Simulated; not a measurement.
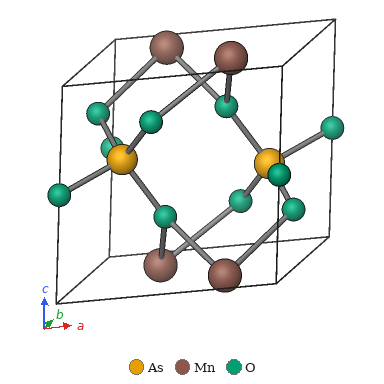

An orthographic ball-and-stick view of the structure, slightly off an axis. One simulation cell is framed, with atoms on its boundary repeated.

```cif
data_structure
_symmetry_space_group_name_H-M 'P 1'
_symmetry_Int_Tables_number 1
_cell_length_a 5.6106
_cell_length_b 5.6106
_cell_length_c 4.8734
_cell_angle_alpha 82.276
_cell_angle_beta 82.276
_cell_angle_gamma 104.781
_cell_volume 144.69
loop_
_atom_site_label
_atom_site_type_symbol
_atom_site_fract_x
_atom_site_fract_y
_atom_site_fract_z
_atom_site_occupancy
As1 As 0.77188 0.77188 0.40660 1
As2 As 0.22812 0.22812 0.59340 1
Mn1 Mn 0.69269 0.30731 0.00000 1
Mn2 Mn 0.30731 0.69269 0.00000 1
O1 O 0.60690 0.60690 0.72080 1
O2 O 0.39310 0.39310 0.27920 1
O3 O 0.00000 0.00000 0.50000 1
O4 O 0.60860 0.92600 0.21640 1
O5 O 0.07400 0.39140 0.78360 1
O6 O 0.39140 0.07400 0.78360 1
O7 O 0.92600 0.60860 0.21640 1
```

The numbers come from DFT, PAW plane waves, r2SCAN+U, using 500 eV cutoff, a 4×4×4 sampling of the Brillouin zone, Fermi-Dirac smearing of 0.077 eV, U_eff = 4.85 eV on Mn d, collinear spins.

> Predict the magnetic state of this cell.

In the lowest state found: ferromagnetic (within this cell). Site moments: 2 Mn +4.3 μB. The net spin moment of the whole cell is 10.0 μB, including what lies between the atoms and on sites without an arrow.

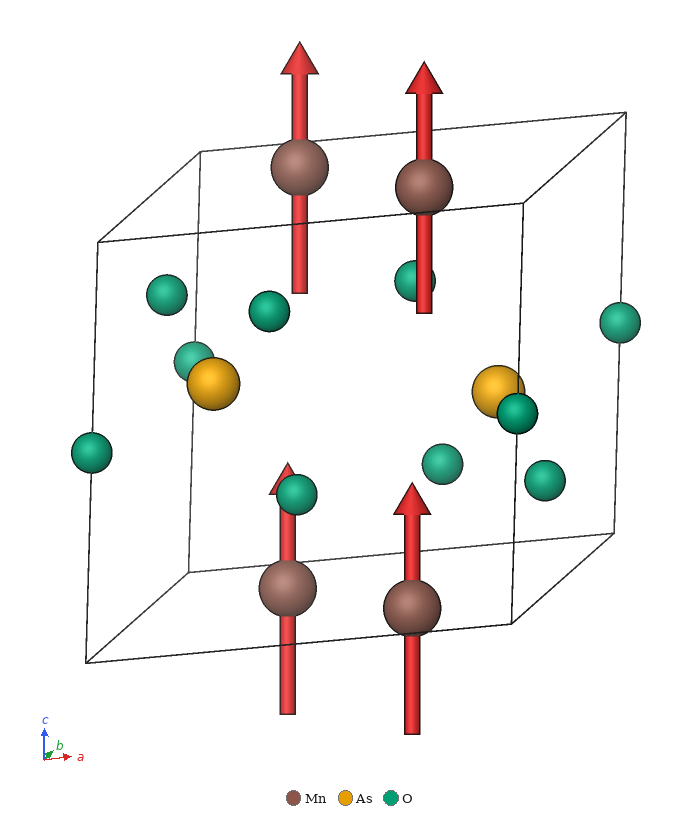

Arrows are the site magnetic moments above 0.25 μB (those induced on non-metal atoms are left out); longer means larger, and red and blue are up and down (without spin-orbit coupling the axis itself is arbitrary).

The geometry is that of a measured structure from the Crystallography Open Database, scaled to 104.6 % of the listed volume, without relaxation. It was the input of a calculation with the program.

The run behind this (11 atoms in its input) took 1.9 min of wall time on 2 threads (processor not recorded). The program was a development build.
